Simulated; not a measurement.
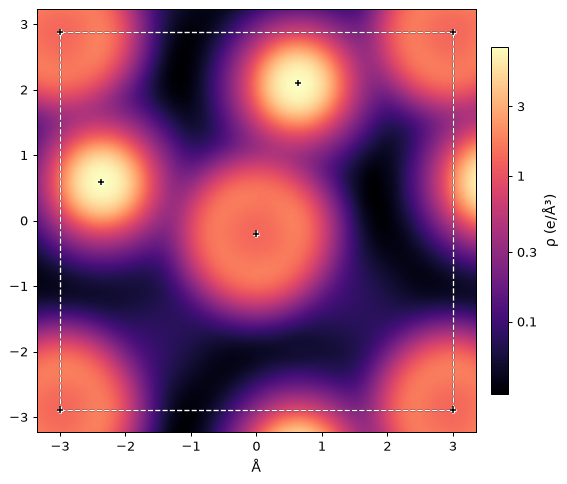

The valence charge density (pseudo) on a plane through atoms (crosses mark nuclei in the plane).

The calculation used DFT PBE, scalar-relativistic, plane waves, PAW.

Candidates:
A. LaInO₃, a = 6.01 Å, b = 8.35 Å, c = 5.77 Å, α = 90.00°, β = 90.00°, γ = 90.00°. Space group Pnma.
B. Si, a = 5.47 Å, b = 5.47 Å, c = 5.47 Å, α = 90.00°, β = 90.00°, γ = 90.00°. Space group Fd-3m.

> Which system is this?

Candidate A: LaInO₃ on the (010) plane of the conventional cell, which holds La and O. La–O (2.38 Å): the density is about 0.49 e/Å³ at the midpoint. La–O (2.50 Å): ρ is about 0.39 e/Å³ halfway.

Cost: of two timed runs behind this (PBE cell relaxation), the shorter took 1.9 s of wall time and the longer 33 s, on 2 to 8 threads of AMD EPYC 7B13 (Zen 3) or Intel Xeon 6975P-C (Granite Rapids). Shared hosts; development build.
